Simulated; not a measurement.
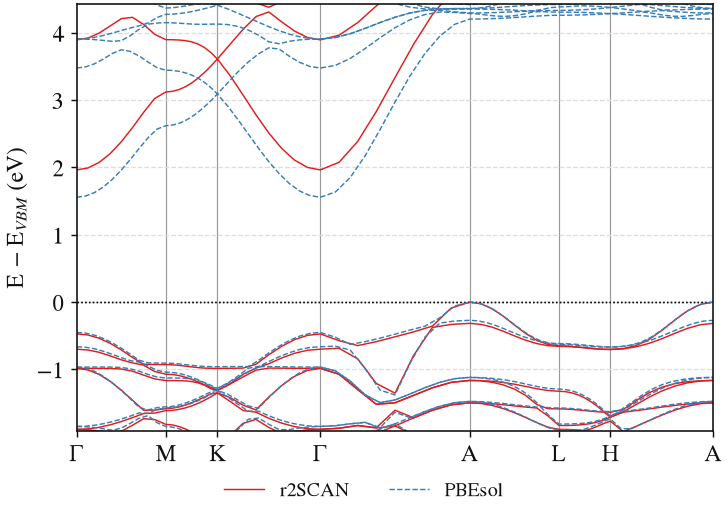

Band structures of La₂O₃, space group P321 (No. 150), 5 atoms in the cell (a = 6.370 Å, c = 3.290 Å (hexagonal axes)), by two methods on the same cell. Each is counted from its own valence-band top.

Question: What changes from one method to the other?

Answer: r2SCAN gives a gap of 1.96 eV along the path and PBEsol gives a gap of 1.56 eV along the path.

Settings. r2SCAN: all-electron LAPW, no spin polarisation, no spin-orbit coupling, 5×5×8 k mesh, Fermi-Dirac smearing of 0.05 eV. PBEsol: all-electron LAPW, no spin polarisation, no spin-orbit coupling, 5×5×8 k mesh, Fermi-Dirac smearing of 0.05 eV.

Bands are joined in order of energy. Spin-orbit coupling is left out, which matters for La. Semilocal functionals put the empty 4f levels of La too low. LDA, GGA and most meta-GGA functionals understate gaps. The usual form of La2O3 is the A type (P-3m1).

Wall times with 5 atoms in the input: PBEsol band structure, 14 s on 4 threads of Intel Xeon 6975P-C (Granite Rapids); r2SCAN band structure, 28 s on 4 threads of AMD EPYC 7R43 (Zen 3). Each time covers all that its run computed. The hosts were shared, and the program was a development build.
